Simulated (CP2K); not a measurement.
**SiTe2: 6 runs along one coordinate**

System: SiTe2 (P-3m1, 3 atoms in the cell).
Method: Kohn-Sham DFT of a periodic cell, PBE, GTH-PBE with UZH-TZVP basis, no spin polarisation (CP2K 2026.2).

The 6 runs differ only in the geometry, by an even scaling of the cell at fixed fractional positions. The structure derives from a Materials Project entry.

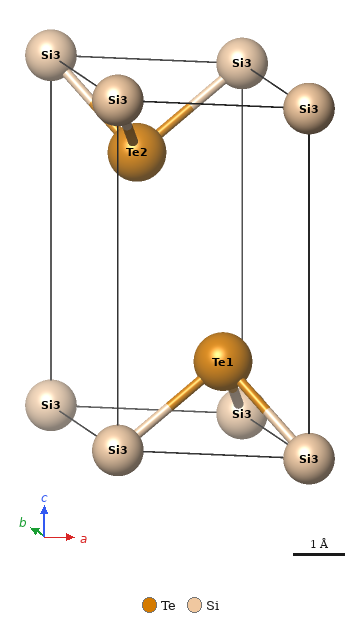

Figure 1. The structure of run 4 (ball-and-stick view of the cell of the calculation, seen slightly off an axis; atoms are numbered from 1 in the order of the input).

## Input of run 4
```
&GLOBAL
  PROJECT site2_eos
  RUN_TYPE ENERGY_FORCE
  PRINT_LEVEL LOW
&END GLOBAL
&FORCE_EVAL
  METHOD QS
  STRESS_TENSOR ANALYTICAL
  &DFT
    BASIS_SET_FILE_NAME BASIS_MOLOPT_UZH
    POTENTIAL_FILE_NAME POTENTIAL_UZH
    WFN_RESTART_FILE_NAME previous-RESTART.kp
    &MGRID
      CUTOFF 450
      REL_CUTOFF 60
      NGRIDS 5
    &END MGRID
    &QS
      METHOD GPW
      EPS_DEFAULT 1.0E-10
    &END QS
    &KPOINTS
      SCHEME MONKHORST-PACK 8 8 4
      GAMMA_CENTERED T
      SYMMETRY T
      SYMMETRY_BACKEND SPGLIB
    &END KPOINTS
    &SCF
      SCF_GUESS RESTART
      EPS_SCF 1.0E-6
      MAX_SCF 100
      ADDED_MOS 12
      CHOLESKY OFF
      EPS_EIGVAL 1.0E-7
      &DIAGONALIZATION ON
        ALGORITHM STANDARD
      &END DIAGONALIZATION
      &MIXING ON
        METHOD BROYDEN_MIXING
        ALPHA 0.4
        BETA 1.5
        NBUFFER 8
      &END MIXING
      &SMEAR ON
        METHOD FERMI_DIRAC
        ELECTRONIC_TEMPERATURE [K] 580.226
      &END SMEAR
    &END SCF
    &XC
      &XC_FUNCTIONAL
        &GGA_X_PBE
        &END GGA_X_PBE
        &GGA_C_PBE
        &END GGA_C_PBE
      &END XC_FUNCTIONAL
    &END XC
    &PRINT
      &KPOINTS ON
      &END KPOINTS
      &MULLIKEN ON
      &END MULLIKEN
      &MO ON
        ENERGIES T
        OCCUPATION_NUMBERS T
        &EACH
          QS_SCF 0
        &END EACH
        ADD_LAST NUMERIC
      &END MO
    &END PRINT
  &END DFT
  &SUBSYS
    &CELL
      ABC 3.8256397838 3.8256397837 7.1259691332
      ALPHA_BETA_GAMMA 90.0000000000 90.0000000000 119.9999999994
      PERIODIC XYZ
    &END CELL
    &COORD
      SCALED
      Te  0.6666666667 0.3333333333 0.2265916000
      Te  0.3333333333 0.6666666667 0.7734084000
      Si  0.0000000000 0.0000000000 0.0000000000
    &END COORD
    &KIND Te
      BASIS_SET TZVP-MOLOPT-PBE-GTH-q6
      POTENTIAL GTH-PBE-q6
    &END KIND
    &KIND Si
      BASIS_SET TZVP-MOLOPT-PBE-GTH-q4
      POTENTIAL GTH-PBE-q4
    &END KIND
    &PRINT
      &ATOMIC_COORDINATES ON
      &END ATOMIC_COORDINATES
      &CELL ON
      &END CELL
    &END PRINT
  &END SUBSYS
  &PRINT
    &FORCES ON
    &END FORCES
    &STRESS_TENSOR ON
    &END STRESS_TENSOR
  &END PRINT
&END FORCE_EVAL
```

Command:
```bash
OMP_NUM_THREADS=1 cp2k.psmp -i site2_eos.inp -o site2_eos.out
```

Lattice vectors (Å) and fractional positions of run 4:
```
   3.825640    0.000000    0.000000
  -1.912820    3.313101    0.000000
   0.000000    0.000000    7.125969
Te  0.666667  0.333333  0.226592
Te  0.333333  0.666667  0.773408
Si  0.000000  0.000000  0.000000
```

Run 2 has the same physical settings and fractional positions; its lattice vectors (Å) are:
```
   3.749106    0.000000    0.000000
  -1.874553    3.246821    0.000000
   0.000000    0.000000    6.983411
```

## Results, with one run withheld

```tsv
run	volume per atom (Å³)	free energy per atom, from the lowest run given (meV)	pressure (GPa)
1	27.745	40.06	5.48
2	28.336	?	?
3	28.926	10.58	2.63
4	30.107	0.00	0.33
5	30.697	0.60	−0.64
6	31.287	4.59	−1.51
```

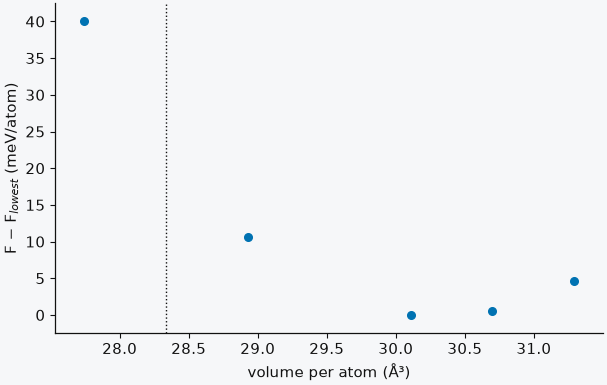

Figure 2. Free energy per atom of the runs given; the dotted line marks run 2.

Fit the runs given and predict run 2.

A cubic polynomial in V^(−2/3) (the Birch–Murnaghan form), fitted to the 5 runs given, misses them by under 0.01 meV per atom. With x = V^(−2/3) − 0.10426 Å⁻², it reads F = 1.7305 + 2818 x + 1.0325e+06 x² + 2.9252e+06 x³ (meV per atom). At run 2 it gives 22.68 meV per atom, and the run itself gives 22.70. The slope of the fit gives a pressure −dF/dV of 3.97 GPa there, and the run prints 3.97 GPa. The fit has its minimum at 30.301 Å³ per atom, where V d²F/dV² gives 50.8 GPa. Cell shape and fractional positions are held, so this is the stiffness under even scaling; the relaxed bulk modulus wasn't computed and can be far lower in a crystal of layers, chains or molecules like this one.

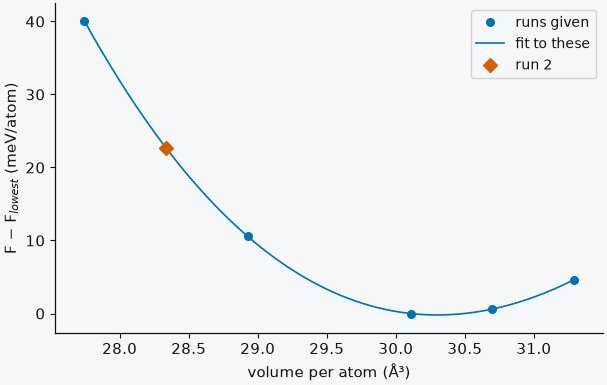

Figure 3. The fit and the withheld run.

## Some lines of the output (run 2)
```
[...]
 CELL| Volume [angstrom^3]:                                            85.006822
 CELL_REF| Volume [angstrom^3]:                                        85.006822
                        Smear method:                                FERMI_DIRAC
  Step     Update method      Time    Convergence         Total energy    Change
  Fermi energy:                                                 0.17655608706856
  Total energy:                                               -20.25306920004796
  Total energy (extrapolated to T->0):                        -20.25286692998270
 MO| E(Fermi):            0.176556 a.u.          4.804335 eV
```

Timing: 6 timed runs behind this (PBE single point; inputs of 3 atoms) took 13 to 14 s of wall time each (median 13 s), on one thread of Arm Neoverse V1. The hosts were shared with other jobs.
